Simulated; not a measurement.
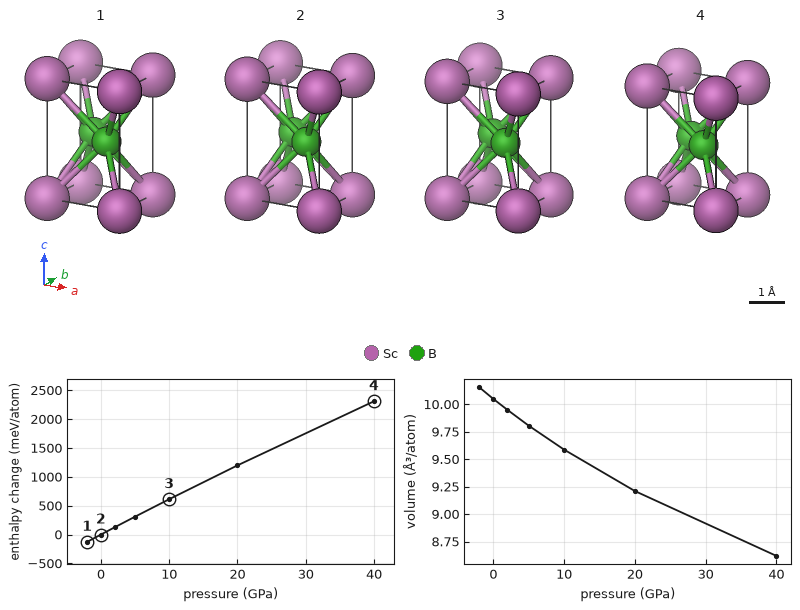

Members of a series of calculations on a crystal of ScB2 (set up in P6/mmm), marked on the first curve. A ball-and-stick model of the cell of the calculation, seen slightly off an axis.

Level of theory: DFT r2SCAN, scalar-relativistic, plane waves, PAW. (plane-wave cutoff 500 eV; k-point mesh 18 × 18 × 12; occupations gaussian; smearing width 0.1 eV; no spin polarisation)

**Describe the series.**

The structure is relaxed at several pressures. 1 (pressure −2.0 GPa): enthalpy change −126 meV/atom, volume 10.16 Å³ per atom. 2 (pressure 0.0 GPa): enthalpy change 0.0 meV/atom, volume 10.05 Å³ per atom. 3 (pressure 10.0 GPa): enthalpy change 612 meV/atom, volume 9.59 Å³ per atom. 4 (pressure 40.0 GPa): enthalpy change 2310 meV/atom, volume 8.62 Å³ per atom. The rest compares 1 with 4. Cell: a = b 3.153 → 2.998 Å (−4.9 %), c 3.539 → 3.322 Å (−6.1 %). Volume −15.1 %. Some distances before and after: B–Sc 2.539 → 2.399 Å, B–B 1.820 → 1.731 Å.

Run times: 7 of the runs behind this (inputs of 3 atoms) took 41 to 54 s of wall time each (median 42 s), on one thread of Arm Neoverse V1 or Arm Neoverse V2. Of these: r2SCAN cell relaxation, 47 s. The hosts were shared, so the times are rough. The program was a development build.
